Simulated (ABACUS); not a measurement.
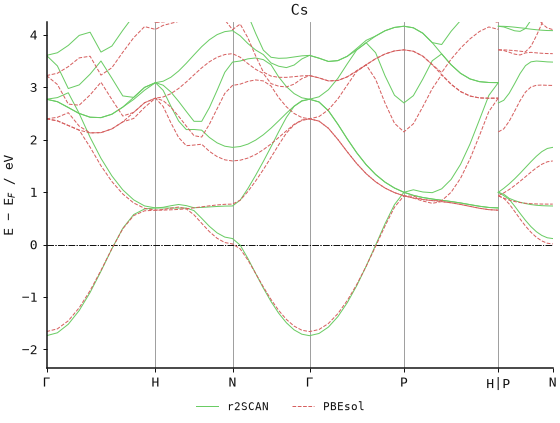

Band structures of bcc Cs, space group Im-3m, 1 atom in the primitive cell (cubic a = 6.257 Å), by two methods on the same cell. Each is counted from its own Fermi level.

How do the methods compare?

Both give a metal. Levels within 1 eV of the Fermi level differ by 0.05 eV on average and by 0.15 eV at most (between P and H).

Settings. r2SCAN: SG15 ONCV 1.2 PBE, no spin polarisation, no spin-orbit coupling, 939 eV cutoff, Fermi-Dirac smearing of 0.05 eV (ABACUS 3.10.1). PBEsol: PseudoDojo NC SR 0.5 PBE standard, no spin polarisation, no spin-orbit coupling, 680 eV cutoff, Fermi-Dirac smearing of 0.05 eV (ABACUS 3.10.1).

The density is read from an earlier self-consistent run, whose mesh may be coarse. The potentials were made for another functional. Spin-orbit coupling is left out, which matters for Cs.

Timing: of two timed runs behind this, the shorter took 13 s of wall time and the longer 47 s, on 4 MPI ranks of AMD EPYC 9R14 (Zen 4) or Intel Xeon Platinum 8259CL (Skylake/Cascade Lake). The hosts were shared with other jobs.
